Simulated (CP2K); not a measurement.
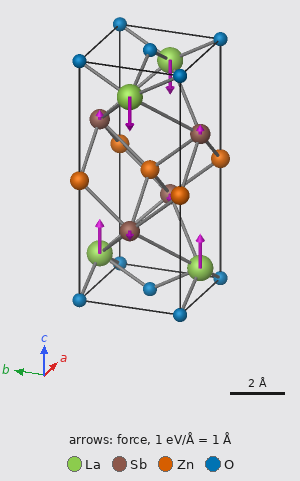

Starting geometry of crystalline LaZnSbO (set up in P4/nmm) with the computed forces as purple arrows. The picture is a ball-and-stick view of the cell of the calculation, seen from a free direction.

The run lets the atoms move in a fixed cell. The cell is held at a strain of −4.0 % (one member of a series).

Computed with CP2K, Kohn-Sham DFT of a periodic cell, PBE, GTH-PBE with UZH-TZVP basis. (k-point mesh 5 × 5 × 3; occupations fermi-dirac; smearing width 0.05 eV; optimiser BFGS; no spin polarisation)

What follows when this structure is relaxed?

It isn't relaxed: the largest force vector, on La atoms, is 1.40 eV/Å. The atoms end up moving mostly along the starting forces (cosine between the two patterns 1.00). The largest moves, 0.073 Å, are those of La atoms. Largest moves by element: La 0.073 Å, Sb 0.026 Å. O and Zn stay in place. The cell stays as it was. Some distances before and after: La–Sb 3.474 → 3.419 Å, La–Sb 4.245 → 4.292 Å, La–O 2.342 → 2.379 Å, Sb–Zn 2.681 → 2.698 Å. Bond angles that change, for instance: La–O–La 121.0° → 117.9°. The space group stays P4/nmm (No. 129). Over 4 geometry steps the energy falls by 14.0 meV per atom. Largest force component: 1.4 eV/Å at the start, 0.00062 eV/Å at the end.

Timing: the PBE relaxation behind this (8 atoms in its input) needed 13 min on one thread of AMD EPYC 7R43 (Zen 3). Command: `OMP_NUM_THREADS=1 cp2k.psmp -i laznsbo_relax.inp -o laznsbo_relax.out`. The host was shared with other jobs, which can slow a run.
